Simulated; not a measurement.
A periodic structure is given below.

```
Si
1.0
     3.84025    0.00000    0.00000
    -1.92013    3.32576    0.00000
     0.00000    0.00000   11.40666
Si
6
Direct
  0.66667 0.33333 0.03436
  0.33333 0.66667 0.75947
  0.00000 0.00000 0.30925
  0.66667 0.33333 0.24053
  0.33333 0.66667 0.96564
  0.00000 0.00000 0.69075
```

**Interpret the file: composition, symmetry and coordination.**

The element is silicon. The lattice is primitive hexagonal and the space group P-3m1 (No. 164). The cell holds six atoms. Si takes three kinds of site: 2d with four Si in a tetrahedral arrangement at 2.35 Å; 2d with four Si in a tetrahedral arrangement at 2.35 Å; 2c with three Si in a trigonal pyramidal arrangement at 2.35 Å. The bonds build Si layers parallel to (001).

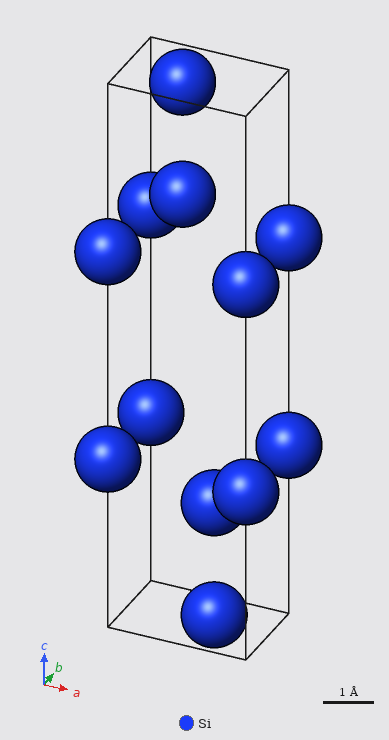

Structure drawing (spheres-only), viewed slightly off an axis. The lines enclose the conventional unit cell; boundary atoms appear with their images. Colours: silicon blue.

The cell started as a measured structure from the Crystallography Open Database. The cell was then strained or its atoms displaced on purpose. The program was used for an electronic-structure calculation on it.

The PBE single point behind this (6 atoms in its input) took 2.1 s (wall time) on 2 threads of Arm Neoverse V2, with a peak memory of 0.38 GiB. Command: `dft run input.yaml --threads 2 --pin off --max-ram 5120MiB --backend cpu --events-out ev --progress --plain --runs-dir out`. The host was shared with other jobs. The program was a development build.
